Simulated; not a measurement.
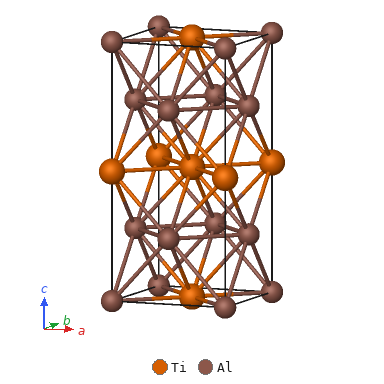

System: Ti₃Al₅, space group P4/mmm (No. 123). The picture shows the cell.

Structure:
```
CELL_PARAMETERS angstrom
3.88330 0.00000 0.00000
0.00000 3.88330 0.00000
0.00000 0.00000 8.29688
ATOMIC_POSITIONS crystal
Ti 0.00000 0.00000 0.50000
Ti 0.50000 0.50000 0.00000
Ti 0.50000 0.50000 0.50000
Al 0.00000 0.50000 0.25235
Al 0.00000 0.50000 0.74765
Al 0.50000 0.00000 0.25235
Al 0.50000 0.00000 0.74765
Al 0.00000 0.00000 0.00000
```

Displacement pattern for amplitude 1 (x, y, z for each atom, in the order of the cell):
```
atom      x      y     z
 Ti1  -0.17  -0.17  0.00
 Ti2  -0.39  -0.39  0.00
 Ti3   0.25   0.25  0.00
 Al4  -0.47   0.38  0.00
 Al5  -0.47   0.38  0.00
 Al6   0.38  -0.47  0.00
 Al7   0.38  -0.47  0.00
 Al8   0.71   0.71  0.00
```

Computed with an electronic-structure code: a normal mode of the cell frozen into a crystal at growing amplitude, by plane-wave density functional theory with PAW datasets, free energies less that of the undisturbed cell; scalar-relativistic. Level: PBEsol, no spin polarisation.

- wave cutoff: 420 eV
- k mesh: 10×10×6
- occupations: Gaussian
- smearing width: 0.15 eV
- k shift: (0, 0, 0) (mesh steps)
- start: relaxed

The points at mode amplitude −0.225, −0.075, 0.15 and 0.3 follow from computed ones by symmetry.

What does the calculation give for the energy change and force along the mode against mode amplitude? The mode amplitude takes the values −0.3000, −0.2250, −0.1500, −0.0750, 0.0000, 0.0375, 0.0750, 0.1125, 0.1500, 0.1875, 0.2250, 0.2625, 0.3000 Å.

The energy rises on both sides of the starting structure, which is therefore a minimum along this path. The energy change is 1692.8 meV/cell at mode amplitude −0.3000 Å and 1692.8 meV/cell at 0.3000 Å; the lowest computed point is at mode amplitude 0.0000 Å (0.0 meV/cell), and no other minimum shows. The force along the mode falls from 12.8 eV/Å at mode amplitude −0.3000 Å to −12.8 eV/Å at 0.3000 Å, and changes sign near 0.000 Å. The harmonic force constant k (E = k x²/2 near the start) is 32.9 eV/Å².

```csv
"mode amplitude, largest move (Å)",energy change (meV/cell),force along the mode (eV/Å)
-0.3000,1692.8,12.8
-0.2250,898.7,8.6
-0.1500,382.9,5.3
-0.0750,93.3,2.5
0.0000,0.0,0.0
0.0375,23.2,-1.2
0.0750,93.3,-2.5
0.1125,212.2,-3.8
0.1500,382.9,-5.3
0.1875,609.8,-6.8
0.2250,898.7,-8.6
0.2625,1256.8,-10.5
0.3000,1692.8,-12.8
```

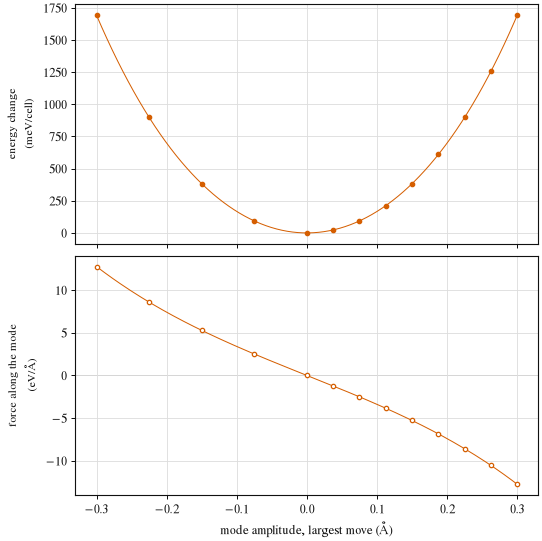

Timing: 9 of the runs behind this (PBEsol single point; inputs of 8 atoms) needed 7.4 to 26 s of wall time each (median 19 s), on 2 threads of Intel Xeon 6975P-C (Granite Rapids) or Intel Xeon Platinum 8375C (Ice Lake). Launch command: `dft run input.yaml --threads 2 --pin off --max-ram 5120MiB --backend cpu --events-out ev --progress --plain --runs-dir out`. The hosts were shared with other jobs. The program was a development build.
